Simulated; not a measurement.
Take the following structure.

```xyz
8
Lattice="3.3986 0.0000 0.0000 -1.6993 2.9432 0.0000 0.0000 0.0000 27.0791" Properties=species:S:1:pos:R:3 pbc="T T T"
S     1.6993    0.9811    7.5517
Hf    0.0000    0.0000    9.0849
S     1.6993    0.9811   10.9073
Hf    3.3986    0.0000   12.6159
S     1.6993    0.9811   14.3496
Hf    0.0000    0.0000   16.0869
S     1.6993    0.9811   17.8011
Hf    0.0000    0.0000   19.5274
```

Q: Give a crystallographic description of this input.

A: Chemical formula HfS. It has 8 atoms to the cell (4 Hf, 4 S). Counting contacts within bonding distance, the coordination numbers are Hf 3 to 6 (mean 5.2) and S 3 to 6 (mean 5.2). Some metal-metal contacts may not be counted. The contacts within bonding distance build HfS layers parallel to (001).

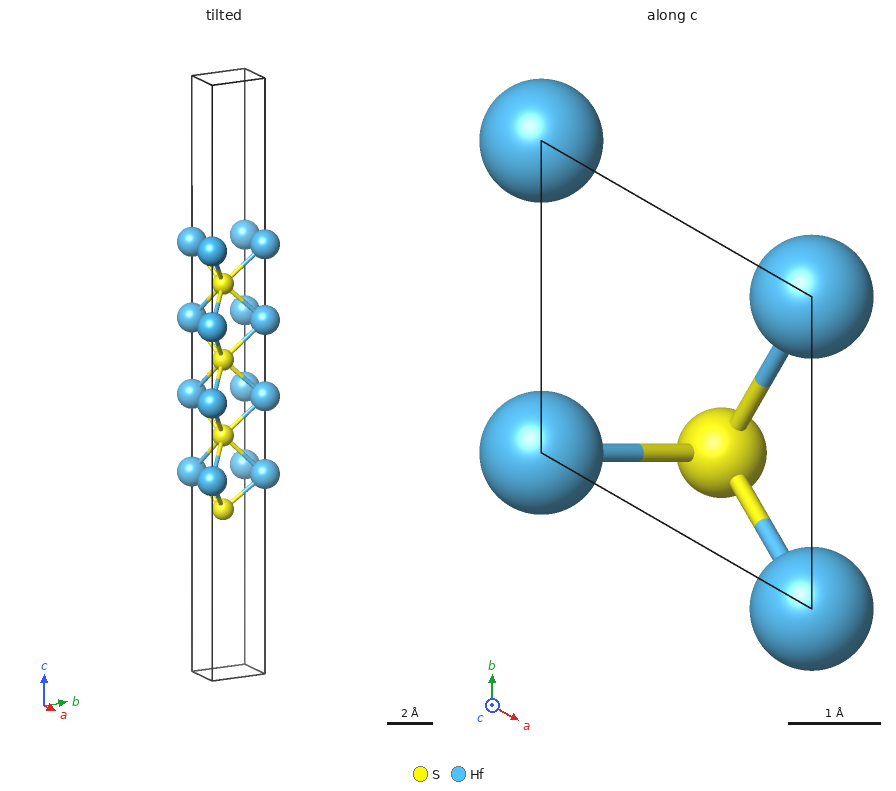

Shown here is a ball-and-stick view of the crystal, taken slightly off an axis and along the c axis. The outline marks the simulation cell.

Origin of the cell: a structure based on an entry of the Materials Project, from which, or from its relaxed cell, a slab was cut. The atoms were relaxed in a fixed cell with the program, DFT PBE, scalar-relativistic, plane waves, PAW.

Timing: the PBE relaxation behind this (8 atoms in its input) took 4.1 min of wall time on one thread of Arm Neoverse V2, with a peak memory of 0.63 GiB. The command was `dft run input.yaml --threads 1 --pin off --max-ram 2560MiB --backend cpu --events-out ev --progress --plain --runs-dir out`. The host was shared, so the time is rough. The program was a development build.
